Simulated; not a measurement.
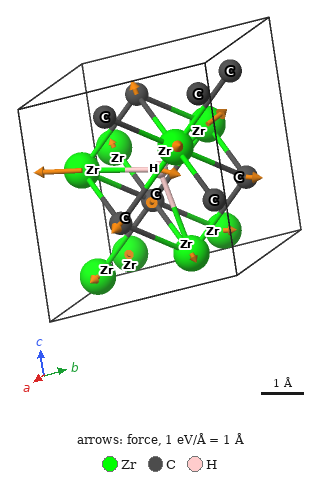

Starting geometry of a defect cell of composition Zr$_{8}$HC$_{8}$ with the computed forces as orange arrows. The picture is a ball-and-stick view of the cell of the calculation, reduced to other axes (origin shifted), seen slightly off an axis. Lengths and directions refer to the drawn axes.

Case: H interstitial, charge +0, atoms relaxed.

Theory: DFT PBE, scalar-relativistic, plane waves, PAW. (plane-wave cutoff 420 eV; k-point mesh 4 × 4 × 4; occupations gaussian; smearing width 0.1 eV; no spin polarisation; atoms relaxed in a fixed cell; force threshold 0.02 eV/Å; at most 60 steps)

### Is this structure relaxed? If not, where do the atoms go?

It isn't relaxed: the largest force vector, on a Zr atom, is 1.19 eV/Å. The final displacements follow the starting forces only in part (cosine between the two patterns 0.59). The largest move is that of the H atom, 0.16 Å along [1 3 −3]. Largest moves by element: H 0.16 Å, C 0.04 Å, Zr 0.03 Å. The cell doesn't change. Near-neighbour distances that change, for instance: H–Zr 1.913 → 2.056 Å, H–Zr 2.166 → 2.057 Å, H–Zr 1.999 → 2.056 Å, H–Zr 2.095 → 2.057 Å. Among the angles between lasting bonds that change: Zr–H–Zr 116.6° → 109.5°, Zr–H–Zr 102.8° → 109.4°, Zr–H–Zr 106.1° → 109.5°. After 3 accepted moves (4 points after the start) the energy has fallen by 97.2 meV per cell of the calculation. Largest force component: 0.76 eV/Å at the start, 0.0025 eV/Å at the end. The line search rejected the trial step at point 1 of the run, counted from 0.

Limits of the set-up: the periodic images lie only 6.7 Å apart, so the values are limited by the cell's size.

Run time: the PBE relaxation behind this (17 atoms in its input) needed 86 s of wall time on 4 threads of Arm Neoverse V1, with a peak memory of 0.99 GiB. Launch command: `dft run input.yaml --threads 4 --pin off --max-ram 8192MiB --backend cpu --events-out ev --progress --plain --runs-dir out`. The host was shared, so the time is rough. The program was a development build.
